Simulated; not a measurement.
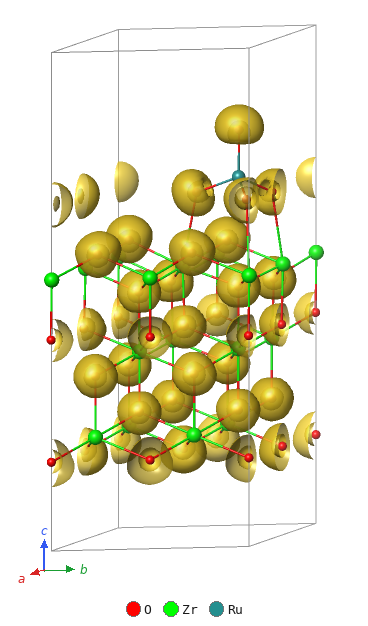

Figure 1: Zr12RuO28 (slab). Isosurface of the ELF at 0.75 (yellow), seen slightly off an axis. Core shells and regions of very low density are left out. Sticks mark near contacts.

Relaxed with some atoms held in place (force components of up to 0.9 eV/Å remain on those); computed without spin polarisation.

These are results of an electronic-structure code, DFT PBE+D3(BJ), scalar-relativistic, plane waves, PAW, not measurements.

In a PAW calculation such maps are meaningful between the atoms, not at the nuclei.

Input

```
crystal:
  lattice:
    - [7.1949025124, 0.0, 0.0]
    - [-3.5974512562, 6.2309683535, 0.0]
    - [0.0, 0.0, 27.3177666268]
  atoms:
    - { symbol: O, position: [0.5, 0.5, 0.2928497088] }
    - { symbol: O, position: [0.5, 0.0, 0.2928497088] }
    - { symbol: O, position: [0.0, 0.5, 0.2928497088] }
    - { symbol: O, position: [0.0, 0.0, 0.2928497088] }
    - { symbol: Zr, position: [0.3333333333, 0.1666666667, 0.3197306274] }
    - { symbol: Zr, position: [0.3333333333, 0.6666666667, 0.3197306274] }
    - { symbol: Zr, position: [0.8333333333, 0.1666666667, 0.3197306274] }
    - { symbol: Zr, position: [0.8333333333, 0.6666666667, 0.3197306274] }
    - { symbol: O, position: [0.6666666667, 0.3333333333, 0.346611546] }
    - { symbol: O, position: [0.6666666667, 0.8333333333, 0.346611546] }
    - { symbol: O, position: [0.1666666667, 0.3333333333, 0.346611546] }
    - { symbol: O, position: [0.1666666667, 0.8333333333, 0.346611546] }
    - { symbol: O, position: [0.8333333333, 0.6666666667, 0.4003733834] }
    - { symbol: O, position: [0.8333333333, 0.1666666667, 0.4003733834] }
    - { symbol: O, position: [0.3333333333, 0.6666666667, 0.4003733834] }
    - { symbol: O, position: [0.3333333333, 0.1666666667, 0.4003733834] }
    - { symbol: Zr, position: [0.6666666667, 0.3333333333, 0.4270032871] }
    - { symbol: Zr, position: [0.6666666667, 0.8333333333, 0.4270032871] }
    - { symbol: Zr, position: [0.1666666667, 0.3333333333, 0.4270032871] }
    - { symbol: Zr, position: [0.1666666667, 0.8333333333, 0.4270032871] }
    - { symbol: O, position: [0.0, 0.5, 0.454331306] }
    - { symbol: O, position: [0.0, 0.0, 0.454331306] }
    - { symbol: O, position: [0.5, 0.5, 0.454331306] }
    - { symbol: O, position: [0.5, 0.0, 0.454331306] }
    - { symbol: O, position: [0.1666666667, 0.8333333333, 0.5061652925] }
    - { symbol: O, position: [0.1666666667, 0.3333333333, 0.5061652925] }
    - { symbol: O, position: [0.6666666667, 0.8333333333, 0.5061652925] }
    - { symbol: O, position: [0.6666666667, 0.3333333333, 0.5061652925] }
    - { symbol: Zr, position: [0.0, 0.5, 0.5332221004] }
    - { symbol: Zr, position: [0.0, 0.0, 0.5332221004] }
    - { symbol: Zr, position: [0.5, 0.5, 0.5332221004] }
    - { symbol: Zr, position: [0.5, 0.0, 0.5332221004] }
    - { symbol: O, position: [0.3333333333, 0.6666666667, 0.5624682668] }
    - { symbol: O, position: [0.3333333333, 0.1666666667, 0.5624682668] }
    - { symbol: O, position: [0.8333333333, 0.6666666667, 0.5624682668] }
    - { symbol: O, position: [0.8333333333, 0.1666666667, 0.5624682668] }
    - { symbol: Ru, position: [0.711343336, 0.0412013338, 0.6798753757] }
    - { symbol: O, position: [0.5, 0.0, 0.643734061] }
    - { symbol: O, position: [0.6369127986, -0.1790502918, 0.7160130297] }
    - { symbol: O, position: [0.7857961095, 0.2614680165, 0.7160130297] }
    - { symbol: O, position: [0.9226955159, 0.0824186875, 0.643734061] }
basis:
  ecutwfc: 420
kpoints:
  mp_grid: { grid: [3, 3, 1] }
hamiltonian:
  xc: pbe
  dispersion: d3bj
scf:
  occupations: { method: gaussian, width: 0.05 }
output:
  forces: true
  eigenvalues: true
  write_density: true
  write_potential: true
  elf: true
  volumetric_format: npy
relax:
  adjacent_minimum: "off"
  f_tol: 0.04
  max_steps: 100
  constraints: [{ sites: [0, 1, 2, 3, 4, 5, 6, 7, 8, 9, 10, 11, 12, 13, 14, 15] }]
efield:
  axis: 3
  dipole_correction: true
  ramp_width: 0.04
```

Launched as:

```sh
dft run input.yaml --threads 8 --pin off --max-ram 20480MiB --backend cpu --events-out ev --progress --plain --runs-dir out
```

The fields are those of the run's last geometry, not of the input's.

Identify the bonds, lone pairs and shells in this picture.

The ELF exceeds this value in 28 regions wrapped around O (the valence shell of each), counted in one cell of 41 atoms. Counts are for one cell; the picture repeats the cell along the surface.

Values along the shortest contacts:
Ru–O (1.69 Å): the ELF peaks at about 0.70 in the valence shell of O, 0.5 Å from its nucleus, and drops to about 0.40 between the two atoms. Zr–O (2.11 Å): the ELF peaks at about 0.85 in the valence shell of O, 0.6 Å from its nucleus, and drops to about 0.25 between the two atoms; no shared electron pair shows on this line.

Metal or insulator at this level of theory?

It is gapped, with a Kohn–Sham gap of 0.79 eV on the k-point mesh (the band edges may lie off the mesh, which would make the gap smaller).

The PBE+D3(BJ) relaxation behind this (41 atoms in its input) took 6.9 min of wall time on 8 threads of Intel Xeon 6975P-C (Granite Rapids), with a peak memory of 5.3 GiB. The host was shared, and the program was a development build.
